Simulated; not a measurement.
System: As (space group Pm-3m).

Calculation: all-electron LAPW DFT, no spin polarisation; energies at scaled volumes of the given cell, shape and fractions fixed, counted from the fit's minimum, third-order Birch-Murnaghan fit. All runs: no spin polarisation.

k mesh 10×10×10; occupations Fermi–Dirac; smearing width 0.05 eV; potentials all electron LAPW, scalar relativistic.

Describe the result: the pressure against volume, with one curve for each functional. The cases: r2SCAN; LDA.

The fitted equilibrium volumes, smallest first, are LDA 19.06, r2SCAN 19.72 Å³/atom. The fitted bulk moduli, smallest first, are r2SCAN 89.9, LDA 94.5 GPa. For r2SCAN, the pressure falls from 6.23 GPa at volume 18.58 Å³/atom to −4.68 GPa at 20.95 Å³/atom, and changes sign near 19.72 Å³/atom. For LDA, the pressure falls from 2.57 GPa at volume 18.58 Å³/atom to −7.33 GPa at 20.95 Å³/atom, and changes sign near 19.06 Å³/atom.

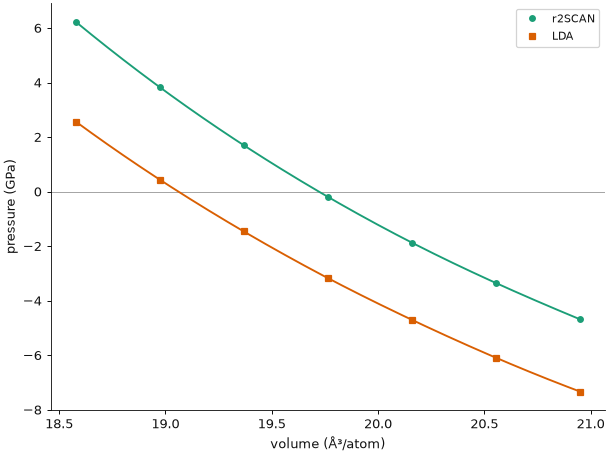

Wall times: LDA equation of state, 25 s; r2SCAN equation of state, 36 s. They ran on one thread of Arm Neoverse V2. This isn't a like-for-like benchmark. The hosts were shared, so the times are rough. The program was a development build.
